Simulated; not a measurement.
Structure data:

```yaml
crystal:
  lattice:
    - [3.98327, 0.00000, 0.00000]
    - [0.00000, 3.98327, 0.00000]
    - [0.00000, 0.00000, 24.04150]
  atoms:
    - { symbol: Se, position: [0.00000, 0.50000, 0.35462] }
    - { symbol: Zn, position: [0.50000, 0.50000, 0.41319] }
    - { symbol: Se, position: [0.50000, 0.00000, 0.47177] }
    - { symbol: Zn, position: [0.00000, 0.00000, 0.52633] }
    - { symbol: Se, position: [0.00000, 0.50000, 0.59080] }
    - { symbol: Zn, position: [0.50000, 0.50000, 0.64538] }
```

What would you see if this were drawn?

This is ZnSe. Counting shared atoms by their share gives 3 Zn, 3 Se, or 6 atoms. Zn takes three kinds of site: 1d with four Se in a tetrahedral arrangement at 2.44 Å; 1a with four Se in a tetrahedral arrangement at 2.38 to 2.52 Å; 1d with two Se in a bent arrangement at 2.39 Å. Se takes three kinds of site: 1b with two Zn in a bent arrangement at 2.44 Å; 1c with four Zn in a tetrahedral arrangement at 2.38 to 2.44 Å; 1b with four Zn in a tetrahedral arrangement at 2.39 to 2.52 Å. The contacts within bonding distance build ZnSe layers parallel to (001).

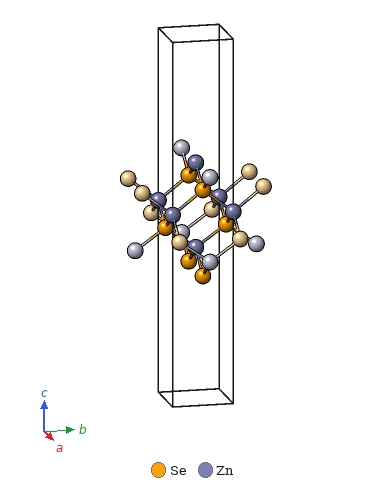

This ball-and-stick model is shown slightly off an axis. One simulation cell is framed, with atoms on its boundary repeated. Atoms outside the box are added where they are bonded to one inside, in fainter colours. Colours: zinc blue, selenium orange.

The structure was taken from a structure based on an entry of the Crystallography Open Database, from which, or from its relaxed cell, a slab was cut. The atoms were relaxed in a fixed cell with DFT PBEsol, scalar-relativistic, plane waves, PAW, but for three held in place.

Some atoms or directions were held in place while the rest relaxed, and force components of up to 1.0 eV/Å remain.

Timing: a run of the PBEsol relaxation behind this (6 atoms in its input) took 23 s on 2 threads of AMD EPYC 9R45 (Zen 5), with a peak memory of 0.76 GiB. The command was `dft run input.yaml --threads 2 --pin off --max-ram 5120MiB --backend cpu --events-out ev --progress --plain --runs-dir out`. The host was shared, and the program was a development build.
